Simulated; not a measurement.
The structure in question:

```
CELL_PARAMETERS angstrom
13.18499 0.00000 0.00000
0.00000 5.87887 0.00000
-6.57688 0.00000 6.74465
ATOMIC_POSITIONS crystal
Ge 0.99587 0.50000 0.00547
Ge 0.78008 0.50000 0.19282
Sb 0.11441 0.00000 0.42948
Sb 0.89378 0.00000 0.58132
Te 0.91504 0.50000 0.60416
Te 0.21180 0.00000 0.81663
Te 0.99958 0.00000 0.99891
Te 0.79785 0.00000 0.18799
Te 0.09158 0.50000 0.38322
Ge 0.49587 0.00000 0.00547
Ge 0.28008 0.00000 0.19282
Sb 0.61441 0.50000 0.42948
Sb 0.39378 0.50000 0.58132
Te 0.41504 0.00000 0.60416
Te 0.71180 0.50000 0.81663
Te 0.49958 0.50000 0.99891
Te 0.29785 0.50000 0.18799
Te 0.59158 0.00000 0.38322
```

**Work out the structure from the coordinates.**

Formula: Ge$_{2}$Sb$_{2}$Te$_{5}$. The symmetry is that of Cm (No. 8), on a base-centred monoclinic lattice. Cell content 4 Ge, 4 Sb, 10 Te; Z = 2. Around each Ge lie six Te in a distorted octahedral arrangement at 2.75 to 3.13 Å. The coordination shell of Sb holds six Te in a distorted octahedral arrangement at 2.90 to 3.19 Å. The numbers of neighbours within bonding distance are Te 4 to 5 (mean 4.8). The bonds build a three-dimensional framework.

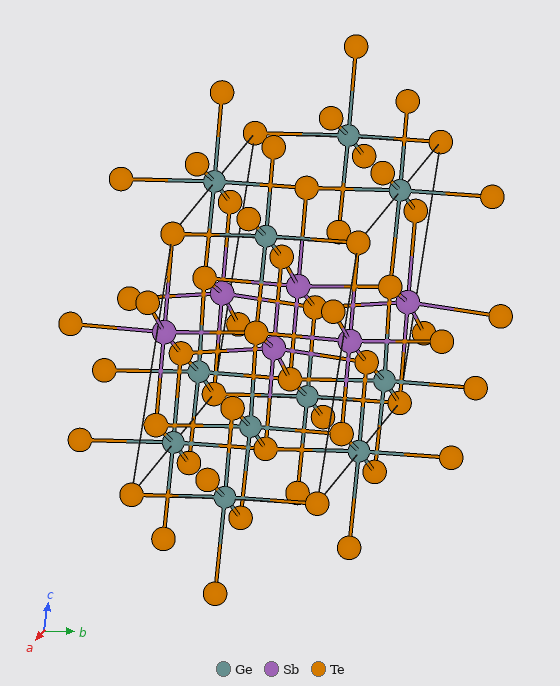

A ball-and-stick rendering, viewed slightly off an axis. Lines trace the edges of the conventional unit cell. A few atoms beyond the faces are included. Colours: germanium teal, antimony purple, tellurium orange.

The model was built from a structure listed in the Materials Project. Later steps of the study changed the cell or its atoms. It was run through an electronic-structure code as a DFT input.

The run behind this (9 atoms in its input, 3 SCF iterations) needed 4.3 min on 2 threads of AMD EPYC 9R45 (Zen 5), with a peak memory of 1.8 GiB. Command: `dft run input.yaml --threads 2 --pin off --max-ram 5120MiB --backend cpu --events-out ev --progress --plain --runs-dir out`. The host was shared with other jobs. The program was a development build.
